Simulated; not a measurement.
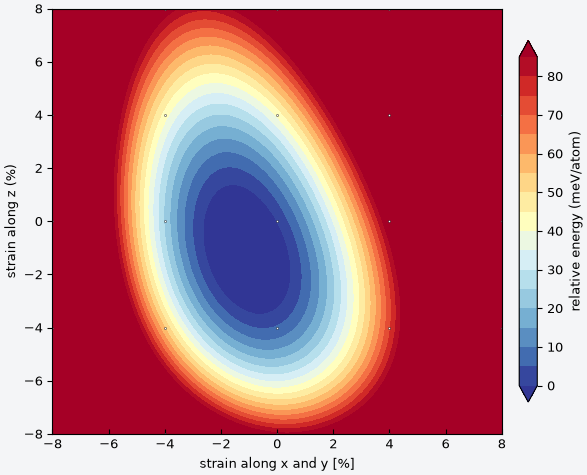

YN (Fm-3m, No. 225; 2 atoms in the cell). 
- The cell is strained homogeneously, by one strain along x and y and another along z, with fractional coordinates fixed (x, y and z along the cube axes).
- Coordinates scanned: (1) strain along x and y; (2) strain along z.
- Grid: 5 × 5 points.
- Energies are in meV/atom, from the lowest grid point.
- The reference cell is the one listed in the database, not relaxed at this level.
- Method: DFT LDA, scalar-relativistic, plane waves, PAW. Settings: cutoff 420 eV, k-mesh 12×12×12, gaussian smearing 0.03 eV, no spin polarisation.

In the figure: filled contours, dots at the grid points, one colour for all values above the top of the scale. Between grid points the surface is interpolated.

Q: Estimate the clamped-ion elastic constants that this map fixes.

A: With the cell volume of 29.0 Å³, the curvatures of the interpolated surface at its minimum give C₁₁ + C₂₂ + 2C₁₂ ≈ 920 GPa, C₃₃ ≈ 370 GPa and C₁₃ + C₂₃ ≈ 170 GPa (clamped ions, Cartesian axes of the cell). A stretch of 1 % along z with free sides (kept equal in x and y) would change the in-plane lengths by about −0.19 %.
